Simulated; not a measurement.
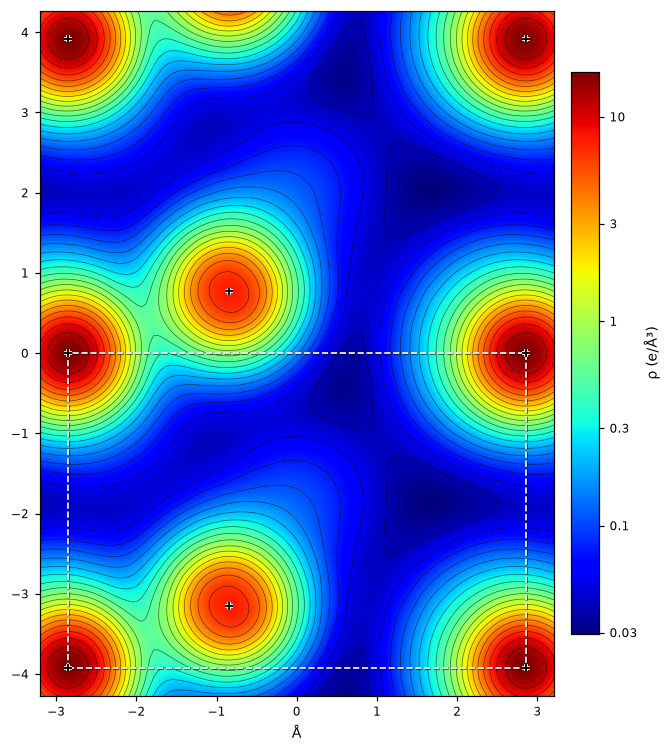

The valence pseudo-density on a plane through atoms (crosses mark nuclei in the plane).

All numbers below come from an electronic-structure code, DFT PBE+D3(BJ), scalar-relativistic, plane waves, PAW.

Candidates:
A. SnO, a = 3.35 Å, b = 5.71 Å, c = 3.92 Å, α = 90.00°, β = 90.00°, γ = 90.00°. Space group Pmn2₁; a cell that goes back to a database of computed crystals (as listed there, or changed since), not necessarily the ambient phase.
B. PtSe2, a = 3.77 Å, b = 3.77 Å, c = 4.82 Å, α = 90.00°, β = 90.00°, γ = 120.00°. Space group P-3m1.

**Which system is this?**

Candidate A: SnO on the (100) plane of the conventional cell, which holds Sn and O. Sn–O (2.15 Å): ρ is about 0.55 e/Å³ halfway.

Of two timed runs behind this (PBE+D3(BJ) cell relaxation), the shorter took 1.7 min of wall time and the longer 8.1 min, on one thread of AMD EPYC 7R43 (Zen 3) or Intel Xeon at 2.5 GHz (Skylake/Cascade Lake). Shared hosts; development build.
